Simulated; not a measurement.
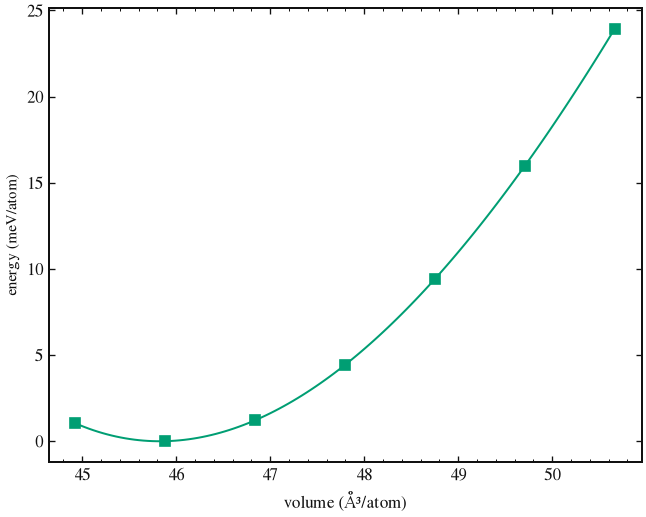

The plot gives the computed energy against volume.

Method: all-electron LAPW DFT, no spin polarisation; energies at scaled volumes of the given cell, shape and fractions fixed, counted from the fit's minimum, third-order Birch-Murnaghan fit. Level: PBEsol.

For which of these solids was it computed?
A. Ge, I4_1/amd (No. 141)
B. Ga, Cmcm (No. 63)
C. CsSnI₃, Pm-3m (No. 221)

C, CsSnI₃: energy from 0.01 meV/atom to 23.90 meV/atom, V0 45.83 Å³/atom, B0 18.2 GPa. The others give: Ge, energy from 0.25 meV/atom to 18.51 meV/atom, V0 18.39 Å³/atom, B0 78.5 GPa; Ga, energy from 0.01 meV/atom to 13.63 meV/atom, V0 19.89 Å³/atom, B0 57.3 GPa.

For Ga, limits of the calculation: the atomic fractions, and in a volume scan the shape, are frozen while scaling, which makes layered, chain and framework solids too stiff.

For Ge, limits of the calculation: the atomic fractions, and in a volume scan the shape, are frozen while scaling, which makes layered, chain and framework solids too stiff.

Time and hardware: 3 timed runs behind this (PBEsol equation of state; inputs of 2 to 5 atoms) took 20 s to 3.5 min of wall time each, on 1 to 4 threads of various AMD EPYC, Arm Neoverse and Intel Xeon processors. The hosts were shared with other jobs. The program was a development build.
